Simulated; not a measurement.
## Electronic structure of CdO in real space

Input

```
crystal:
  lattice:
    - [0.0, 2.3834859148, 2.3834859148]
    - [2.3834859148, 0.0, 2.3834859148]
    - [2.3834859148, 2.3834859148, 0.0]
  atoms:
    - { symbol: Cd, position: [0.0, 0.0, 0.0] }
    - { symbol: O, position: [0.5, 0.5, 0.5] }
basis:
  ecutwfc: 420
kpoints:
  mp_grid: { grid: [16, 16, 16] }
hamiltonian:
  xc: pbe
scf:
  occupations: { method: gaussian, width: 0.1 }
output:
  forces: true
  stress: true
  eigenvalues: true
  write_density: true
  write_potential: true
  elf: true
  volumetric_format: npy
relax:
  adjacent_minimum: "off"
  f_tol: 0.01
  max_steps: 60
  cell: { stress_tol: 0.1 }
```

Launched as:

```sh
dft run input.yaml --threads 1 --pin off --max-ram 2560MiB --backend cpu --events-out ev --progress --plain --runs-dir out
```

Below, planes, directions and counts refer to the conventional cell (a = 4.77 Å, b = 4.77 Å, c = 4.77 Å, α = 90.00°, β = 90.00°, γ = 90.00°).

The fields are those of the relaxed geometry.

Space group Fm-3m; a cell that goes back to a database of computed crystals (as listed there, or changed since), not necessarily the ambient phase.

These are results of DFT PBE, scalar-relativistic, plane waves, PAW, not measurements.

The density is the valence pseudo-density of a PAW calculation; it isn't the true density close to the nuclei.

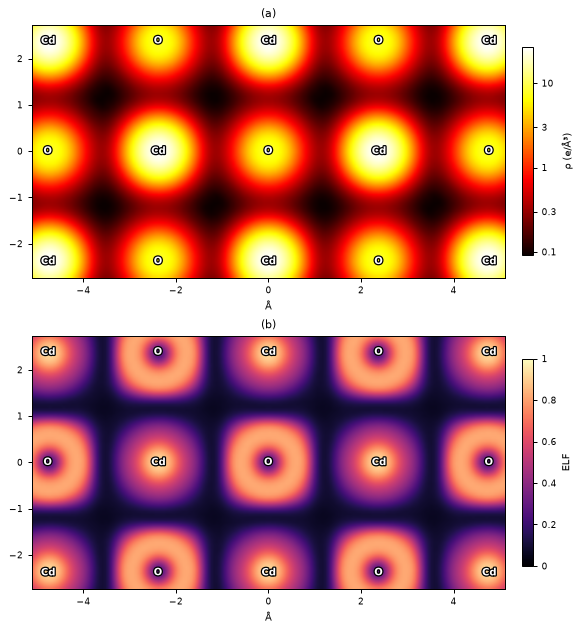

Figure 1. (a) valence charge density (pseudo); (b) electron localisation function on the (100) plane of the conventional cell.

**Describe what can be read from this map.**

The plane passes through Cd and O nuclei.
Cd–O (2.38 Å): ρ is about 0.33 e/Å³ halfway; the ELF is about 0.10 at the midpoint: no localised pair shows between them.
Between the atoms the lowest density in this plane is 0.09 e/Å³.
The features right at Cd lie inside the PAW spheres, where the map follows smoothed inner orbitals and isn't to be read closely.

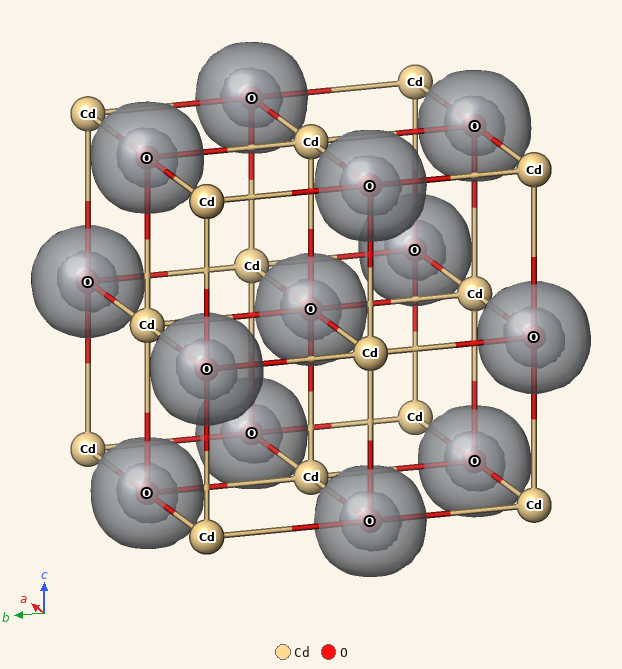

Figure 2. Isosurface of the electron localisation function at 0.75 (grey), seen at an oblique angle. Only the valence region is drawn (cores and ρ < 0.01 e/Å³ removed). Sticks mark near contacts.

**What do the ELF domains correspond to?**

The surface consists of four regions wrapped around O (the valence shell of each), counted in one cell of 8 atoms. Regions shared between cells count once.

**Metal or insulator at this level of theory?**

It is gapless in this calculation (a metal or semimetal).

Run time: the PBE cell relaxation behind this (2 atoms in its input) took 7.2 s (wall time) on one thread of Arm Neoverse V2, with a peak memory of 0.34 GiB. The host was shared, and the program was a development build.
